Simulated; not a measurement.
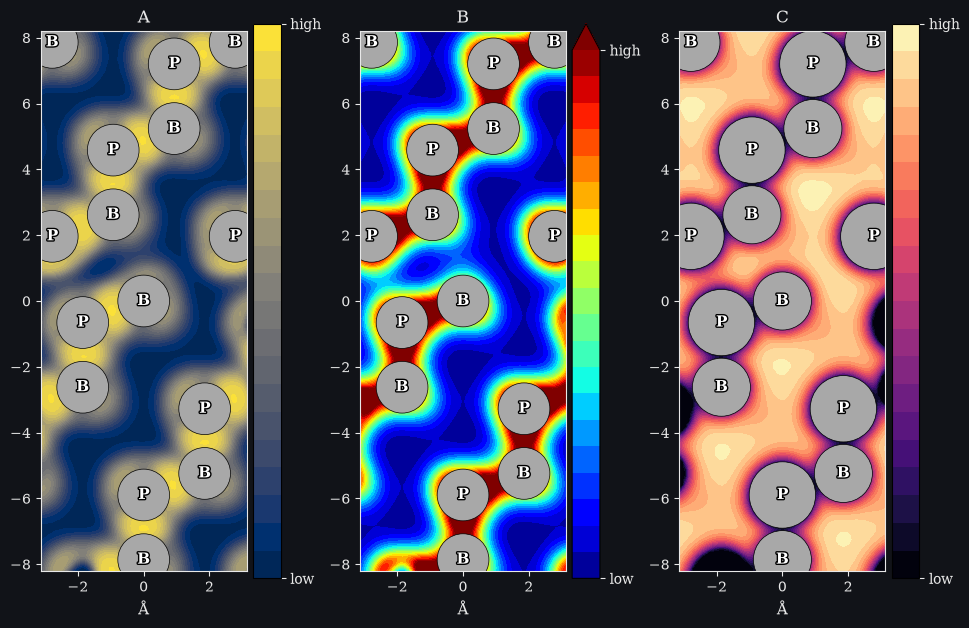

BP: 3 fields on the (010) plane of the conventional cell, with unlabelled colour scales. Grey discs cover the atomic cores.

Space group Cm; not relaxed (largest force 0.8 eV/Å).

Method: DFT PBE, scalar-relativistic, plane waves, PAW.

Question: Which field does each panel show? The fields are: electron localisation function, electrostatic potential energy of an electron and valence pseudo-density.

Answer: Panel A: electron localisation function. Panel B: valence pseudo-density. Panel C: electrostatic potential energy of an electron (low next to the atoms, rising into the space between them).

Run time: the PBE single point behind this (12 atoms in its input) needed 18 s of wall time on 2 threads of Intel Xeon 6975P-C (Granite Rapids), with a peak memory of 0.71 GiB. The host was shared, and the program was a development build.
